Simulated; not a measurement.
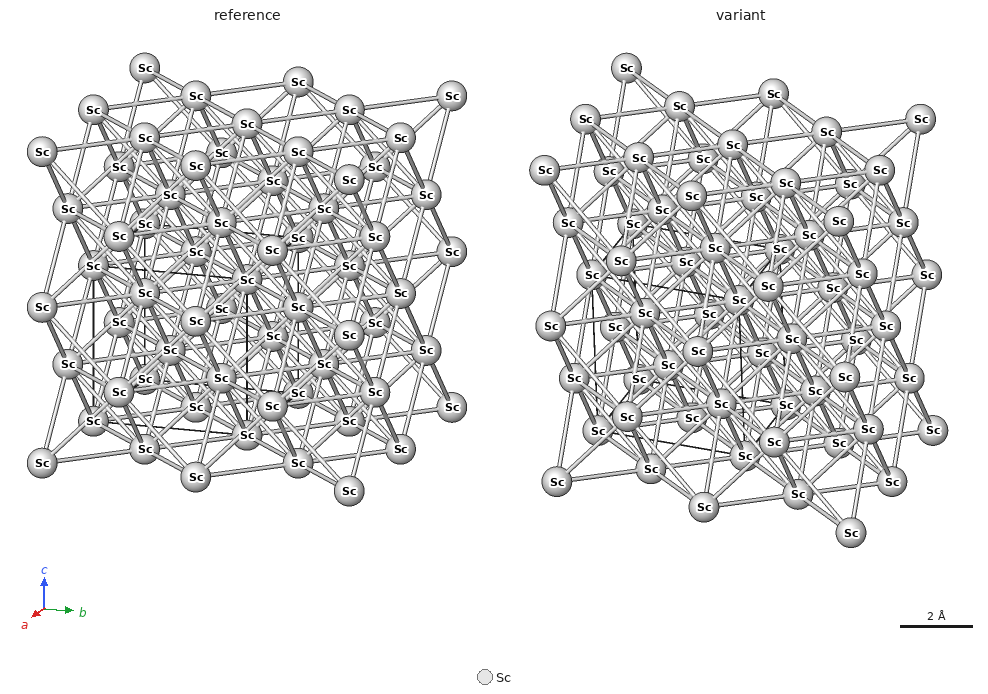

Left: a symmetric starting cell of Sc. Right: the same structure after one change, at the same scale. A ball-and-stick model of the conventional cell (4 times the calculation's cell), repeated 2 × 2 × 2 with one cell outlined, seen slightly off an axis. Lengths and directions refer to the drawn axes.

Method: DFT PBE, scalar-relativistic, plane waves, PAW. (plane-wave cutoff 420 eV; k-point mesh 15 × 15 × 14; occupations gaussian; smearing width 0.1 eV; no spin polarisation)

What distinguishes the right structure from the left one?

The cell is strained by +9.8 % along [1 1 −1] and −8.2 % across it (volume −7.5 %), the atoms keeping their fractional coordinates. No relaxation follows. The starting cell wasn't computed here and needn't be at equilibrium, so the pressure needn't be due to the change alone.

How do the computed properties respond?

Among the bonded contacts that change: Sc–Sc 3.211 → 2.948 to 3.344 Å. The space group (tolerance 0.01 Å) goes from Fm-3m (No. 225) to R-3m (No. 166). The pressure is 8.9 GPa (not all of it need come from the change, since the unchanged cell can be under pressure at this level too). The principal stresses (compression positive) are −4.3 GPa along [1 1 −1] and 15.5 GPa across it. All forces vanish by symmetry.

Cost: the PBE single point behind this took 20 s of wall time on one thread (processor not recorded). Launch command: `dft run input.yaml --threads 1 --pin off --max-ram 1331MiB --backend cpu --events-out ev --progress --plain --runs-dir out`. The program was a development build.
